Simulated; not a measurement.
# Field-gradient calculation, with input and output: NaTiS2

The run: field-gradient calculation of NaTiS2 (P-1, 4 atoms in the cell). Method and program: DFT, LDA, all-electron PAW with datasets made for the crystal, scalar-relativistic, no spin polarisation.

The structure derives from an entry of the Crystallography Open Database. It belongs to a series of runs on one base structure; here: equal xy, yz and zx shear strains of +1 %, crystal datasets. Figures and captions count atoms from 1; the log counts them from 0 in places.

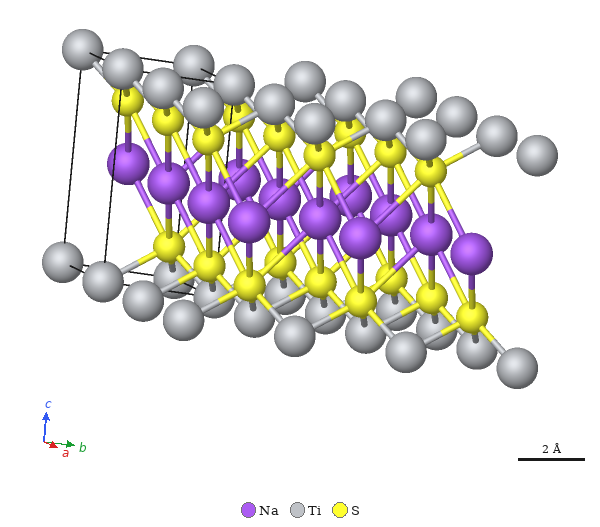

*The input geometry (ball-and-stick view of the reduced cell, repeated 3 × 3 × 1, seen slightly off an axis). An atom can appear more than once, as a periodic image.*

Input:
```yaml
crystal:
  lattice:
    - [1.7738066087, 1.0443862739, 6.8736795666]
    - [-1.6951924709, 1.0270412785, 6.8563345712]
    - [0.0242858622, -1.9685275524, 6.8499858622]
  atoms:
    - { symbol: Na, position: [0.5, 0.5, 0.5] }
    - { symbol: Ti, position: [0.0, 0.0, 0.0] }
    - { symbol: S, position: [0.274, 0.274, 0.274] }
    - { symbol: S, position: [0.726, 0.726, 0.726] }
kpoints:
  mp_grid: { grid: [11, 11, 11] }
scf:
  occupations: { method: fermi_dirac, width: 0.08 }
hamiltonian:
  xc: lda
  pseudopotentials: { kind: all_electron, datasets: crystal }
output:
  forces: true
  stress: true
  eigenvalues: true
  efg: { contact_densities: true }
```

Launched with:
```bash
dft run input.yaml --threads 1 --pin off --max-ram 4096MiB --backend cpu --events-out ev --progress --plain --runs-dir out
```

Log:
```
basis.fft_grid_basis auto: the FFT boxes are laid along the combinations [[1, -1, 0], [0, 1, -1], [0, 0, 1]] of the cell's own vectors, 3.469, 3.454 and 7.127 Å long. The dense box has 20×20×40 points. Along the cell's own vectors, as sized, it would have 40×40×40, 4.00 times as many. basis.fft_grid_basis: typed keeps the cell's own vectors: state it where this run's energies or levels are differenced outside the engine with another run's, or held beside a run that keeps those vectors.
hamiltonian.pseudopotentials.datasets: crystal makes datasets for this crystal and solves the spheres of its atoms anew in each pass: cutoff 280.0 eV, the density's 1120.0 eV; recipe 29f947e3458a.33, for an error of 0.50 meV an atom under PBE, 2.0 meV for the cell; an energy difference from a run of another recipe may be off by several times the error for the cell, under r2SCAN by more, where some 0.1 meV an atom stays at smaller errors; Na in spheres of 1.376 Å, 9 of its electrons in bands; S in spheres of 1.069 Å, 6 of its electrons in bands; Ti in spheres of 1.259 Å, 12 of its electrons in bands
Engine: dft, aarch64-unknown-linux-gnu
Pseudopotentials: kind: all_electron
Pseudopotential: Na, paw, valence charge 9, recommended cutoff 280 eV (normal), crystal/all_electron/lda/scalar/gaussian/Na, Koelling and Harmon's equation, gaussian nucleus
Pseudopotential: Ti, paw, valence charge 12, recommended cutoff 280 eV (normal), crystal/all_electron/lda/scalar/gaussian/Ti, Koelling and Harmon's equation, gaussian nucleus
Pseudopotential: S, paw, valence charge 6, recommended cutoff 280 eV (normal), crystal/all_electron/lda/scalar/gaussian/S, Koelling and Harmon's equation, gaussian nucleus
Functional definition: SPW92
  exchange = slater_x
  correlation = pw_c
Crystal: 4 atoms, lattice volume = 71.488 Å³
Basis set: ecut = 280 eV, 763 PW (Γ), FFT grids on a1−a2, a2−a3, a3
Bands: 21, of which v1, the nominal top of the filled ones, is band 17 counted from 1 (16 counted from 0)
Symmetry: 2 space group operations
Space group: P-1 (ITA 2), of the structure as read, at distance tolerance 4.2e-5 Å
k-points: 666 of 1331
Non-local potential: Na, projectors of the file, l = 0: 2, l = 1: 2
Non-local potential: Ti, projectors of the file, l = 0: 2, l = 1: 2, l = 2: 2
Non-local potential: S, projectors of the file, l = 0: 1, l = 1: 1, l = 2: 2
PAW form: soft (Blöchl's): semilocal exchange-correlation on the pseudo side does not see the compensation charge
PAW one-centre angular grid: Na, 110 points (default); XC on its mesh's 2019 points in the sphere
PAW one-centre angular grid: Ti, 590 points (default); XC on its mesh's 1923 points in the sphere
PAW one-centre angular grid: S, 110 points (default); XC on its mesh's 1905 points in the sphere
Initial density: superposition of atomic densities (neutral atoms: chi_scale 0, normalization atom)
Initial wavefunctions: pseudopotential atomic-orbital guess
Functional: x = slater, c = lda
iter 1 solved again at ethr=1.04e-2 eV; its pass at ethr=1.00e-1 eV (dr2=3.42e0 eV) is discarded
SCF iter   1: F=—  HF=-49251.124800 eV  |F-HF|=—  |Δ(HF+E_count)|=         —  Δρ=4.67e-2  dr2=3.40e0  ethr=1.04e-2  ⟨swp⟩=2.2  Hψ=71994  notcnv=0
preconditioner: auto → Kerker (q_TF=auto, 2.398 Å⁻¹)  [metal: Δε(μ)=0.001 eV  Ē_g=8.439 eV  σ=0.080 eV  W_gap=0.00  n_scr=16 (ndim 8)  ℏωp=18.1 eV  f_vac=0.000  D(μ)=3.06/eV (n_scr^D=30)]
SCF iter   2: F=—  HF=-49250.537993 eV  |F-HF|=—  |Δ(HF+E_count)|=   5.87e-1  Δρ=2.31e-2  dr2=1.75e0  ethr=1.03e-2  ⟨swp⟩=2.5  Hψ=28422  notcnv=0  defer=5
SCF iter   3: F=—  HF=-49250.253830 eV  |F-HF|=—  |Δ(HF+E_count)|=   2.84e-1  Δρ=1.20e-2  dr2=6.00e-1  ethr=5.31e-3  ⟨swp⟩=3.7  Hψ=29918  notcnv=0  defer=111
SCF iter   4: F=—  HF=-49250.130247 eV  |F-HF|=—  |Δ(HF+E_count)|=   1.24e-1  Δρ=8.33e-3  dr2=2.62e-1  ethr=1.82e-3  ⟨swp⟩=3.3  Hψ=38713  notcnv=0  defer=20
SCF iter   5: F=—  HF=-49250.082021 eV  |F-HF|=—  |Δ(HF+E_count)|=   4.82e-2  Δρ=7.89e-3  dr2=5.92e-2  ethr=7.93e-4  ⟨swp⟩=4.7  Hψ=35965  notcnv=0  defer=26
SCF iter   6: F=—  HF=-49250.072662 eV  |F-HF|=—  |Δ(HF+E_count)|=   9.36e-3  Δρ=2.11e-3  dr2=6.25e-3  ethr=1.79e-4  ⟨swp⟩=3.1  Hψ=29331  notcnv=0  defer=38
SCF iter   7: F=—  HF=-49250.073270 eV  |F-HF|=—  |Δ(HF+E_count)|=   6.08e-4  Δρ=1.80e-3  dr2=3.40e-3  ethr=1.89e-5  ⟨swp⟩=4.0  Hψ=42725  notcnv=0  defer=8
SCF iter   8: F=—  HF=-49250.072921 eV  |F-HF|=—  |Δ(HF+E_count)|=   3.48e-4  Δρ=5.78e-4  dr2=3.82e-4  ethr=1.03e-5  ⟨swp⟩=2.2  Hψ=25775  notcnv=0  defer=13
iter 9 solved again at ethr=9.83e-8 eV; its pass at ethr=1.16e-6 eV (dr2=3.25e-5 eV) is discarded
SCF iter   9: F=—  HF=-49250.072893 eV  |F-HF|=—  |Δ(HF+E_count)|=   2.83e-5  Δρ=1.77e-4  dr2=3.11e-5  ethr=9.83e-8  ⟨swp⟩=3.1  Hψ=55597  notcnv=0  defer=9
SCF iter  10: F=—  HF=-49250.072889 eV  |F-HF|=—  |Δ(HF+E_count)|=   4.54e-6  Δρ=6.34e-5  dr2=4.59e-6  ethr=9.43e-8  ⟨swp⟩=2.5  Hψ=25995  notcnv=0  defer=9
SCF iter  11: F=—  HF=-49250.072888 eV  |F-HF|=—  |Δ(HF+E_count)|=   2.82e-8  Δρ=2.50e-5  dr2=7.30e-7  ethr=1.39e-8  ⟨swp⟩=3.8  Hψ=30211  notcnv=0  defer=6
SCF iter  12: F=-49250.072888 eV  HF=-49250.072888 eV  |F-HF|=3.73e-8  |Δ(HF+E_count)|=   7.12e-8  Δρ=7.12e-6  dr2=5.97e-8  ethr=2.21e-9  ⟨swp⟩=4.0  Hψ=28386  notcnv=0  defer=7
SCF 1 converged in 12 iterations: F = -49250.072879 eV  dr2 = 5.97e-8
  Residual-converged pass: ⟨swp⟩=5.0  Hψ=45704  notcnv=0  max |occ|·‖R‖ = 6.6e-6 eV (tolerance 6.7e-6 eV)  dr2=6.70e-8  dr2_onsite=1.49e-8  max |Δocc| = 8.2e-9
  greatest PAW one-centre occupation: 0.992 electrons in one spin orbital (limit 2), on the Na atom at site 0 (counted from 0), in its partial waves of l = 1
```

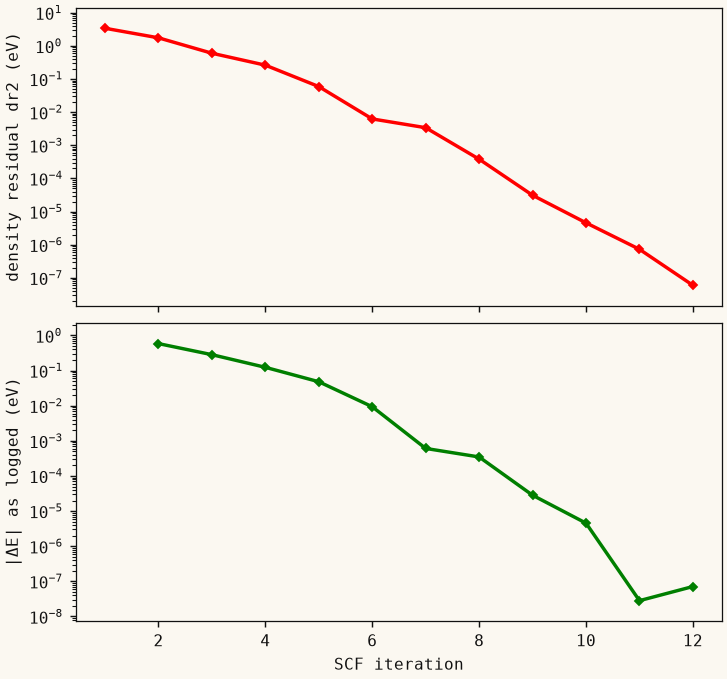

*Convergence of the self-consistent field: density residual dr2 and size of the energy change against the SCF iteration.*

The residual falls at every step.

```
SCF converged after 12 iterations
Free energy (F): -49250.072879 eV
Harris-Foulkes:  -49250.072879 eV  (|F-HF|=3.73e-8)
Internal energy: -49250.011918 eV  (E = F + TS)
E sigma→0 (E₀):  -49250.042399 eV
Entropy (-TS):   -0.060961 eV (-15.240 meV/atom)
Past the cutoff: the bands carry plane waves up to 1.75 times it, of which those up to 1.5 times it add -0.000335 eV an atom, each by itself; the spheres take 0.000195 eV an atom off the energy for waves past 1.75 times it
By the cutoff:   a pressure is off by up to 0.006 GPa (1.2 times the spheres' own share and the shells' term, over an atom's volume, and 0.004 GPa: a bound that held against runs at twice the plane waves)
Past the cutoffs: a stress includes 0.0004 GPa for waves and charges beyond them, in addition to the slope of what the spheres take
In the spheres:  the bands' charges fall short by 1.2e-6 e at most (sound up to 1e-3)
Fermi energy:    9.292674 eV
--- Per-component energies (eV) ---
  E_band       = -369.812571
  E_kinetic    = 393.556029
  E_local      = -1856.787438  (includes V_loc(G=0)·N_el)
  E_nonlocal   = -454.429883
  E_hartree    = 880.084532
  E_xc         = -209.810544
  E_vxc        = -272.521507  (∫ρ·V_xc dr)
  E_paw        = -49975.494886  (= ΣΔE_a)
  E_vpaw       = -4002.147822  (= ΣTr[D̂ρ^β])
  E_ewald      = -2089.489786
  E_smearing   = -0.060961  (= −TS)
  E_closure    = 4062.360058  (closes the sum)
  Σ components = -49250.072879   (vs F -49250.072879, Δ=0.00e0)
  The terms above E_closure are by the made datasets' own strengths, without shells solved beside the bands.
--- Forces (eV/Å), atoms counted from 1 ---
  atom   1  Na     0.00000000     0.00000000     0.00000000
  atom   2  Ti     0.00000000     0.00000000     0.00000000
  atom   3  S      0.18695460     0.12455515    -2.80948297
  atom   4  S     -0.18695460    -0.12455515     2.80948297
  max |Σ_I F_I| component: 0.00e0 eV/Å
--- Stress (GPa, compression-positive) ---
        5.212430      -0.901763      -1.063734
       -0.901763       5.901269      -0.712562
       -1.063734      -0.712562       6.456334
  P = ⅓ Tr σ = 5.8567 GPa (58.567 kbar)
--- PAW observables at the nuclei: V_zz in 10²¹ V/m², potentials from the cell's mean, atoms counted from 1 ---
  atom   1  Na V_zz =    -0.702921   η = 0.1569   by run symmetry: allowed
            electrostatic potential = -976.582670 V   contact ρ = 5839.787410 e/Å³
  atom   2  Ti V_zz =    -2.014921   η = 0.5612   by run symmetry: allowed
            electrostatic potential = -2523.063023 V   contact ρ = 56465.992337 e/Å³
  atom   3  S  V_zz =    +0.673430   η = 0.6228   by run symmetry: allowed
            electrostatic potential = -1630.921573 V   contact ρ = 19619.709252 e/Å³
  atom   4  S  V_zz =    +0.673430   η = 0.6228   by run symmetry: allowed
            electrostatic potential = -1630.921573 V   contact ρ = 19619.709252 e/Å³
--- Band table (eV; the first three rows and the last of 666) ---
  k-point 0: bands = ["-47.7243", "-43.2306", "-24.3657", "-24.3555", "-24.2616", "-15.7217", "-15.7190", "-15.7095", "-5.7251", "-3.8945", "2.7758", "4.8071", "4.8428", "6.8494", "7.9565", "7.9990", "9.1228", "9.1574", "9.3439", "11.5602"]
  k-point 1: bands = ["-47.7233", "-43.2303", "-24.3774", "-24.3584", "-24.2594", "-15.7247", "-15.7220", "-15.7085", "-5.6227", "-3.8860", "2.8965", "4.5516", "4.8845", "7.0833", "7.2651", "7.6371", "9.2869", "9.4484", "9.5183", "11.7375"]
  k-point 2: bands = ["-47.7207", "-43.2294", "-24.4090", "-24.3654", "-24.2533", "-15.7376", "-15.7253", "-15.7059", "-5.3326", "-3.8646", "3.2352", "4.0811", "5.0214", "6.0091", "7.0822", "7.3693", "9.2398", "9.8317", "10.0032", "11.4093"]
  k-point 665: bands = ["-47.7126", "-43.2269", "-24.4969", "-24.3954", "-24.2340", "-15.7807", "-15.7324", "-15.6980", "-4.1398", "-3.8634", "2.6942", "3.8608", "4.9986", "5.3067", "5.9771", "6.3372", "8.9818", "10.2171", "10.4568", "11.9970"]
```

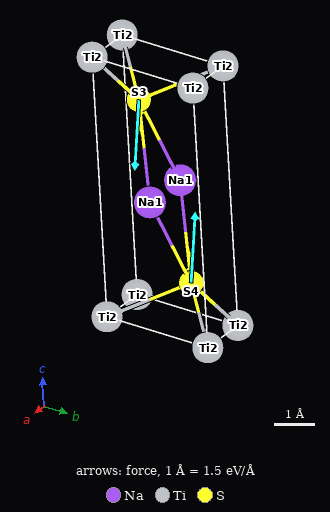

*Forces on the atoms as teal arrows (ball-and-stick view of the reduced cell, seen slightly off an axis; atoms are numbered from 1 in the order of the input).*

The largest act on S3, S4 (2.82 eV/Å). The geometry is not a stationary point of this energy.

Results in brief:

```csv
quantity,value
outcome,converged
space group (tolerance 0.01 Å),P-1 (2)
electrons in bands,33
free energy,−49250.0729 eV
Fermi energy,9.293 eV
pressure,5.86 GPa
field gradient V_zz (10²¹ V/m²),"Na −0.70, Ti −2.01, S 0.67, S 0.67"
largest force (length of the vector),2.818 eV/Å
hardware,"1 thread of Arm Neoverse V2, 24 GiB of memory available, shared host"
wall time,3.5 min
peak memory,2.8 GiB
```

Remarks:

The cell holds an odd number of electrons but the run has no spin polarisation. The cell is under a pressure of 5.9 GPa at this level, so it is not at its volume of zero pressure.
